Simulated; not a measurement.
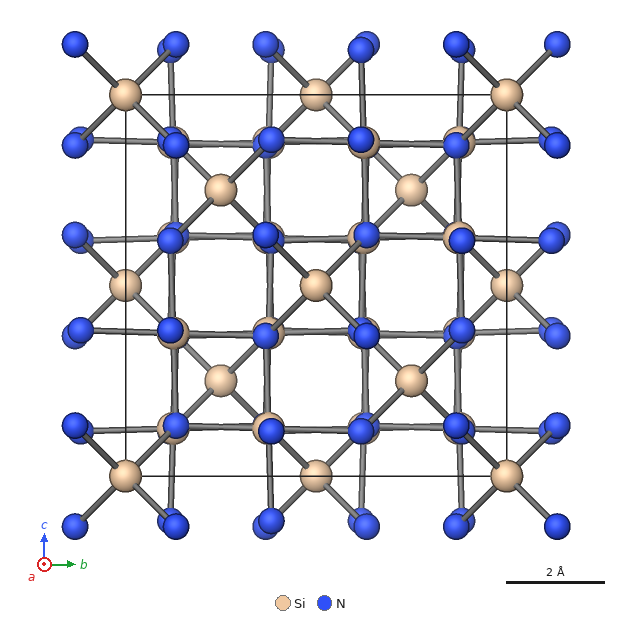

The image is a ball-and-stick drawing of a crystal, viewed along the a axis. One conventional unit cell is framed, with atoms on its boundary repeated. A few atoms beyond the faces are included.

Lattice: a = 7.789 Å, b = 7.789 Å, c = 7.789 Å, α = 90.00°, β = 90.00°, γ = 90.00°.

The composition is Si$_{3}$N$_{4}$.

What are the crystal system and the lattice centring?

Face-centred cubic.

What does the coordination shell of N look like?

Each N has four Si at about 1.8 to 1.9 Å.

What extended units do the bonds make?

The bonds build a three-dimensional framework.

It goes back to a structure listed in the Materials Project. Earlier steps of the study, as a rule a relaxation of our own, may have changed the cell and positions, so they can lie some per cent off the listed ones. An electronic-structure calculation with the program was run on it.

Run time: the run behind this (14 atoms in its input, 3 SCF iterations) took 9.5 s of wall time on 4 threads of Intel Xeon at 2.5 GHz (Skylake/Cascade Lake), with a peak memory of 0.48 GiB. The host was shared, so the time is rough. The program was a development build.
